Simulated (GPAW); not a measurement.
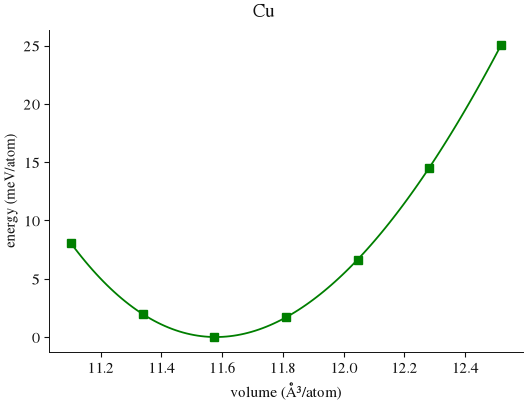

The plot gives the computed energy against volume for Cu, space group Fm-3m (No. 225).

Starting cell:
```cif
data_structure
_symmetry_space_group_name_H-M 'P 1'
_symmetry_Int_Tables_number 1
_cell_length_a 2.5562
_cell_length_b 2.5562
_cell_length_c 2.5562
_cell_angle_alpha 60.000
_cell_angle_beta 60.000
_cell_angle_gamma 60.000
_cell_volume 11.81
loop_
_atom_site_label
_atom_site_type_symbol
_atom_site_fract_x
_atom_site_fract_y
_atom_site_fract_z
_atom_site_occupancy
Cu1 Cu 0.00000 0.00000 0.00000 1
```

Calculation (GPAW 26.7.0): PAW DFT in plane waves, on a grid or in atomic orbitals, no spin polarisation; energies at scaled volumes of the given cell, shape and fractions fixed, counted from the fit's minimum, third-order Birch-Murnaghan fit. Level: M06-L.

| setting | value |
| --- | --- |
| k mesh | 13×13×13 |
| occupations | Fermi–Dirac |
| smearing width | 0.05 eV |
| potentials | GPAW PAW data sets (gpaw data 1.2.1) |
| wave cutoff | 600 eV |
| program settings | basis pw |

This calculation gives: equilibrium volume 11.58 Å³/atom and bulk modulus 122 GPa.

Now the level changes from M06-L to r2SCAN. What happens?

The equilibrium volume hardly changes (11.58 and 11.57 Å³/atom) and the bulk modulus rises from 122 to 162 GPa (+33 %).

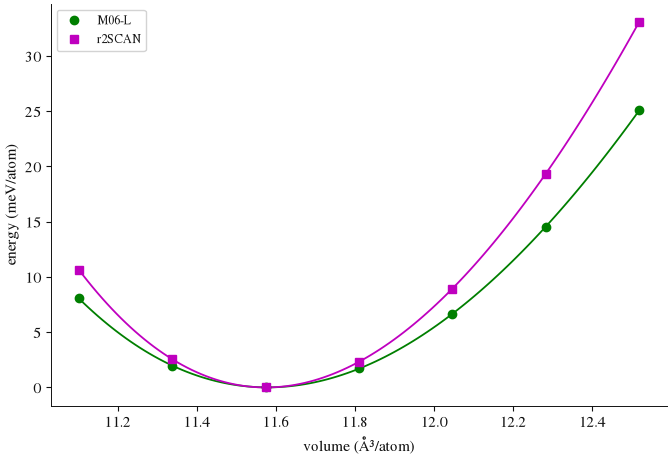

The two results together.

For both, limits of the calculation: the fit and the printed pressures may not fully agree, or the minimum may lie near the end of the range.

V0 and the bulk modulus come from third-order Birch–Murnaghan fits.

Wall times: r2SCAN equation of state, 91 s on one thread of AMD EPYC 9R45 (Zen 5); M06-L equation of state, 5.1 min on one thread of Intel Xeon Platinum 8581C (Emerald Rapids). Each time covers all that its run computed. The hosts were shared, so the times are rough.
